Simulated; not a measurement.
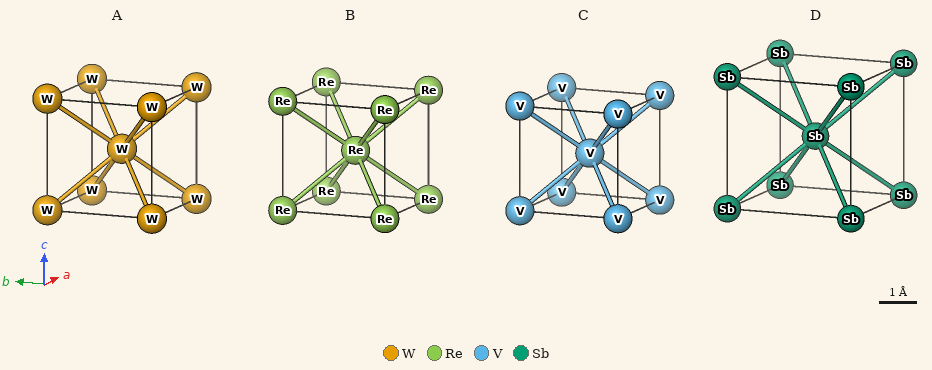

One structure type (space group Im-3m for the parent) with different elements on its sites, each relaxed in cell and atoms to zero pressure (within 0.1 GPa). The picture is a ball-and-stick view of the conventional cell (2 times the calculation's cell), seen from a free direction. Lengths and directions refer to the drawn axes.

All numbers below come from DFT PBEsol, scalar-relativistic, plane waves, PAW. Set-up: plane-wave cutoff 420 eV; occupations gaussian; smearing width 0.1 eV; no spin polarisation. The k-mesh is chosen for each cell (18×18×18, 20×20×20, 16×16×16).

Question: Give the formulas, and rank the crystals by volume per atom, smallest first.

Answer: C = V (13.0 Å³), B = Re (14.7 Å³), A = W (15.7 Å³), D = Sb (25.9 Å³).

Run times: 4 of the runs behind this (PBEsol cell relaxation) needed 5.7 to 11 s of wall time each, on one thread of Arm Neoverse V1 or Intel Xeon Platinum 8488C (Sapphire Rapids). The hosts were shared, so the times are rough. The program was a development build.
